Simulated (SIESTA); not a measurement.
## VO₂: 5 runs along one coordinate

System: VO₂ (P2₁/c, 12 atoms in the cell).
Method: Kohn-Sham DFT of a periodic cell, revPBE, PseudoDojo 0.4 standard NC, numerical atomic orbitals, spin-polarised (SIESTA 5.4.2).

The 5 runs differ only in the geometry, by an even scaling of the cell at fixed fractional positions. The structure derives from a Materials Project entry.

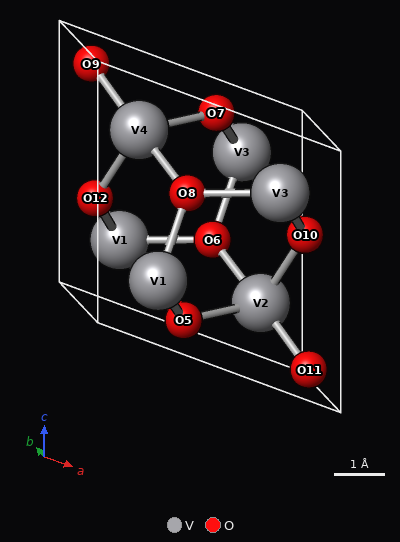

Figure 1. The structure of run 3 (ball-and-stick view of the cell of the calculation, seen slightly off an axis; atoms are numbered from 1 in the order of the input).

### Input of run 3
```
SystemName                      VO2
SystemLabel                     VO2
NumberOfSpecies                 2
NumberOfAtoms                   12
%block ChemicalSpeciesLabel
  1  23 V
  2   8 O
%endblock ChemicalSpeciesLabel

LatticeConstant                 1.0 Ang
%block LatticeVectors
     5.3999973286     0.0000000000     0.0000000000
     0.0000000000     4.4747204850     0.0000000000
    -2.0231313716     0.0000000000     5.0038186580
%endblock LatticeVectors
AtomicCoordinatesFormat         Fractional
%block AtomicCoordinatesAndAtomicSpecies
     0.2491670000     0.0042160000     0.2451840000  1  V
     0.7508330000     0.5042160000     0.2548160000  1  V
     0.7508330000     0.9957840000     0.7548160000  1  V
     0.2491670000     0.4957840000     0.7451840000  1  V
     0.4008060000     0.2986290000     0.1009500000  2  O
     0.5991940000     0.7986290000     0.3990500000  2  O
     0.5991940000     0.7013710000     0.8990500000  2  O
     0.4008060000     0.2013710000     0.6009500000  2  O
     0.1001550000     0.7983150000     0.9009400000  2  O
     0.8998450000     0.2983150000     0.5990600000  2  O
     0.8998450000     0.2016850000     0.0990600000  2  O
     0.1001550000     0.7016850000     0.4009400000  2  O
%endblock AtomicCoordinatesAndAtomicSpecies

%block kgrid.MonkhorstPack
    4   0   0  0.0
    0   4   0  0.0
    0   0   4  0.0
%endblock kgrid.MonkhorstPack
XC.Functional                   GGA
XC.Authors                      revPBE
PAO.BasisSize                   DZP
PAO.EnergyShift                 0.002 Ry
Mesh.Cutoff                     800 Ry
Spin                            polarized
%block DM.InitSpin
    1   2.000
    2   2.000
    3   2.000
    4   2.000
    5   0.000
    6   0.000
    7   0.000
    8   0.000
    9   0.000
   10   0.000
   11   0.000
   12   0.000
%endblock DM.InitSpin
OccupationFunction              FD
ElectronicTemperature           0.05 eV
MaxSCFIterations                200
SCF.MustConverge                false
SCF.Mixer.Method                Pulay
SCF.Mixer.Weight                0.1
SCF.Mixer.History               10
SCF.DM.Tolerance                5.0e-05
SCF.H.Tolerance                 1.0e-03 eV
WriteForces                     true
Charge.Mulliken                 end
```

Command:
```bash
siesta < VO2.fdf > VO2.out 2>&1
```

Lattice vectors (Å) and fractional positions of run 3:
```
   5.399997    0.000000    0.000000
   0.000000    4.474720    0.000000
  -2.023131    0.000000    5.003819
V   0.249167  0.004216  0.245184
V   0.750833  0.504216  0.254816
V   0.750833  0.995784  0.754816
V   0.249167  0.495784  0.745184
O   0.400806  0.298629  0.100950
O   0.599194  0.798629  0.399050
O   0.599194  0.701371  0.899050
O   0.400806  0.201371  0.600950
O   0.100155  0.798315  0.900940
O   0.899845  0.298315  0.599060
O   0.899845  0.201685  0.099060
O   0.100155  0.701685  0.400940
```

Run 2 differs from it as follows:
```diff
-     5.3999973286     0.0000000000     0.0000000000
-     0.0000000000     4.4747204850     0.0000000000
-    -2.0231313716     0.0000000000     5.0038186580
+     5.3630098848     0.0000000000     0.0000000000
+     0.0000000000     4.4440707526     0.0000000000
+    -2.0092738725     0.0000000000     4.9695448518
```

### Results, with one run withheld

```csv
run,volume per atom (Å³),"free energy per atom, from the lowest run given (meV)",pressure (GPa)
1,9.665,18.25,12.70
2,9.870,?,?
3,10.076,0.00,1.94
4,10.281,0.44,−2.56
5,10.487,6.38,−6.61
```

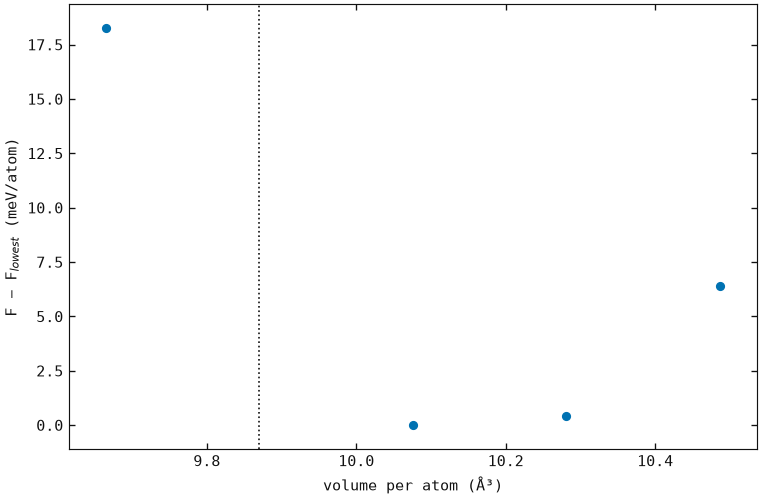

Figure 2. Free energy per atom of the runs given; the dotted line marks run 2.

What should run 2 give?

A quadratic polynomial in V^(−2/3) (the Birch–Murnaghan form), fitted to the 4 runs given, misses them by at most 0.02 meV per atom. With x = V^(−2/3) − 0.21374 Å⁻², it reads F = −0.3909 + 434.75 x + 3.5569e+05 x² (meV per atom). At run 2 it gives 5.76 meV per atom, and the run itself gives 5.67. The slope of the fit gives a pressure −dF/dV of 7.03 GPa there, and the run prints 7.02 GPa. The fit has its minimum at 10.163 Å³ per atom, where V d²F/dV² gives 226 GPa. Cell shape and fractional positions are held, so this is the stiffness under even scaling; the relaxed bulk modulus wasn't computed.

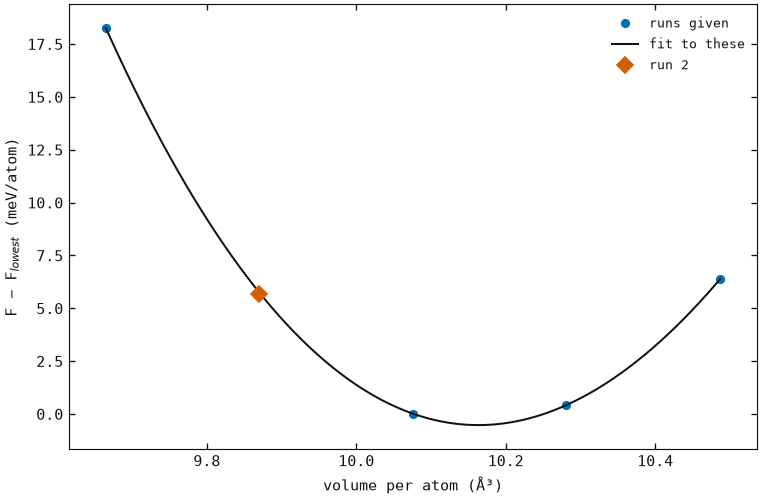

Figure 3. The fit and the withheld run.

### Some lines of the output (run 2)
```
[...]
outcell: Cell volume (Ang**3)        :    118.4421
stepf: Fermi-Dirac step function
siesta: Etot    =    -11595.216788
siesta: FreeEng =    -11595.282953
        iscf     Eharris(eV)        E_KS(eV)     FreeEng(eV)     dDmax    Ef(eV) dHmax(eV)
siesta: E_KS(eV) =           -11644.8093
siesta: E_KS - E_eggbox =    -11644.8093
siesta: Etot    =    -11644.809277
siesta: FreeEng =    -11644.889920
siesta:         Fermi =      -6.932460
siesta: Cell volume =        118.442121 Ang**3
    Orbital volume contribution        =           8.617869 eV
```

Notes on the run: xc_check: WARNING: Pseudopotential generated with GGA PBE functional. With a small basis of atomic orbitals these values can differ much from converged plane-wave results.

Run times: 5 timed runs behind this (revPBE single point; inputs of 12 atoms) took 9.4 to 11 min of wall time each (median 9.8 min), on one thread of Arm Neoverse V1. Launch command of the longest: `siesta VO2.fdf > VO2.out 2>&1`. The hosts were shared, so the times are rough.
